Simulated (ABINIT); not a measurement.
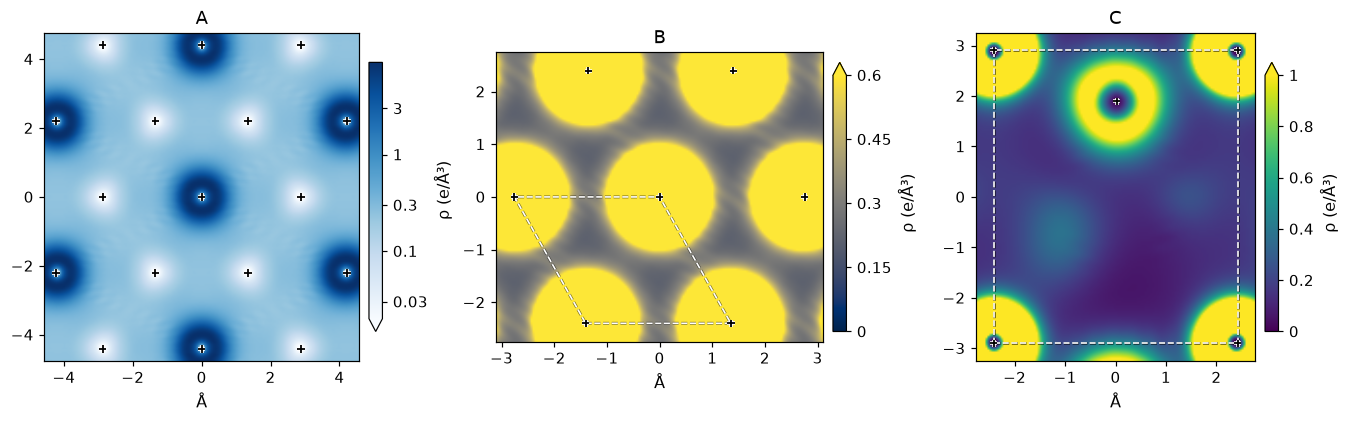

The valence electron density of 3 systems, each on a plane through atoms (crosses mark nuclei in the plane).

All numbers below come from Kohn-Sham DFT of a periodic cell, PBEsol, PseudoDojo NC SR PBEsol v0.4.1 standard in ABINIT 10.8.3.

System 1: Zr$_{3}$S$_{2}$, the (011) plane of the conventional cell. Space group P1; a cell that goes back to a database of computed crystals (as listed there, or changed since), not necessarily the ambient phase; not relaxed (largest force 0.9 eV/Å); computed pressure about −6 GPa in this cell.

```
CELL_PARAMETERS angstrom
0.00000 3.35156 -3.48777
2.90254 -1.67578 -3.48777
-2.90254 -1.67578 -3.48777
ATOMIC_POSITIONS crystal
Zr 0.85314 0.50424 0.15484
Zr 0.15230 0.83810 0.50374
Zr 0.50253 0.14321 0.85977
S 0.33875 0.33567 0.34315
S 0.66216 0.65426 0.66733
```

System 2: Al$_{2}$Ru, the (110) plane of the conventional cell. Space group I4/mmm; a cell that goes back to a database of computed crystals (as listed there, or changed since), not necessarily the ambient phase.

```xyz
6
Lattice="3.1208 0.0000 0.0000 0.0000 3.1208 0.0000 0.0000 0.0000 8.4436" Properties=species:S:1:pos:R:3 pbc="T T T"
Ru    0.0000    0.0000    0.0000
Ru    1.5604    1.5604    4.2218
Al    0.0000    0.0000    2.8776
Al    1.5604    1.5604    7.0994
Al    0.0000    0.0000    5.5660
Al    1.5604    1.5604    1.3442
```

System 3: Pd, the (110) plane of the conventional cell. Space group P-1; computed pressure about −3 GPa in this cell.

```
Pd
1.0
     0.00663   -1.92478    1.91142
    -1.96444   -1.93112   -0.01297
     0.01113   -1.95522   -1.94186
Pd
1
Cartesian
  0.0089 -1.9400 -0.0152
```

> Which map belongs to which system?

Panel A is system 2, Al$_{2}$Ru: the plane holds Ru and Al. Al–Ru (2.58 Å): ρ at the midpoint is about 0.38 e/Å³. Panel B is system 3, Pd: the plane holds Pd. Pd–Pd (2.76 Å): ρ at the midpoint is about 0.32 e/Å³. Panel C is system 1, Zr$_{3}$S$_{2}$: the plane holds Zr and S. Zr–S (2.60 Å): the density is about 0.36 e/Å³ at the midpoint.

Wall-clock times: PBEsol single point (2 runs), 4 to 5.2 min each on 1 to 4 threads or MPI ranks; PBEsol band structure (3 atoms), 18 min on one thread. They ran on Arm Neoverse V1 or Arm Neoverse V2. Launch command of the longest: `abinit run.abi > log 2>&1`. This isn't a like-for-like benchmark. The hosts were shared, so the times are rough.
